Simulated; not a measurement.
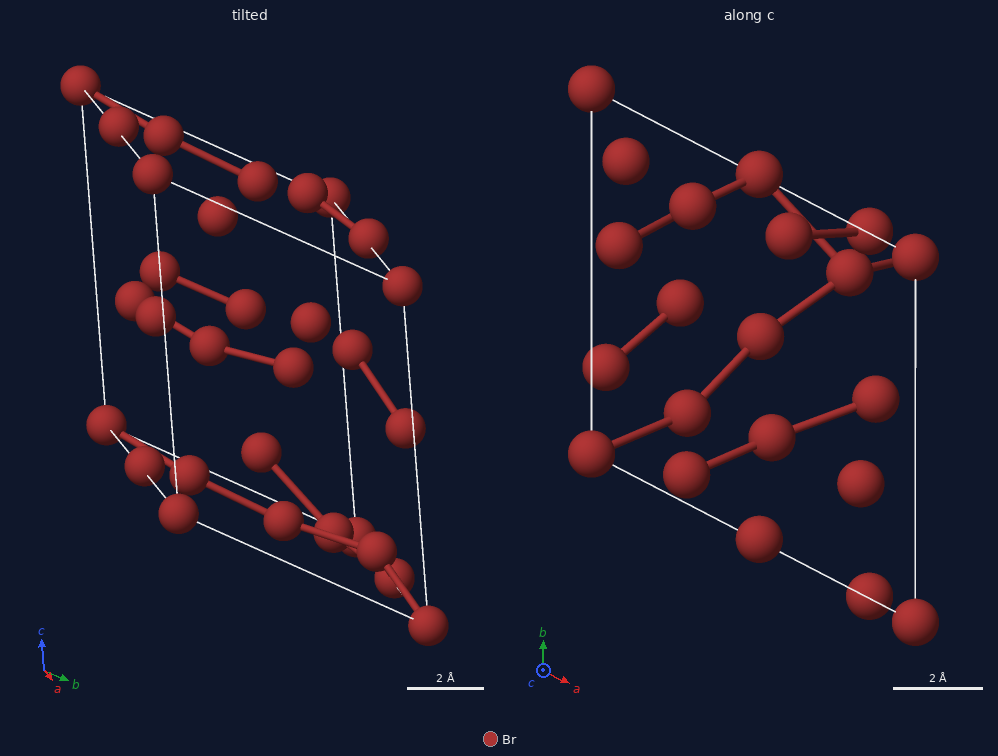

A ball-and-stick rendering, viewed slightly off an axis and along the c axis. One unit cell is framed, with atoms on its boundary repeated.

The element is bromine. Its symmetry is the lowest possible, P1. The cell holds 16 atoms.

Provenance: a structure listed in the Materials Project. The cell is a frame of a molecular-dynamics run on it. It went into a calculation with the program.

At this level of theory the cell isn't at rest (force components up to 2.8 eV/Å), so its distances can differ from those at equilibrium, the more so the softer the solid.
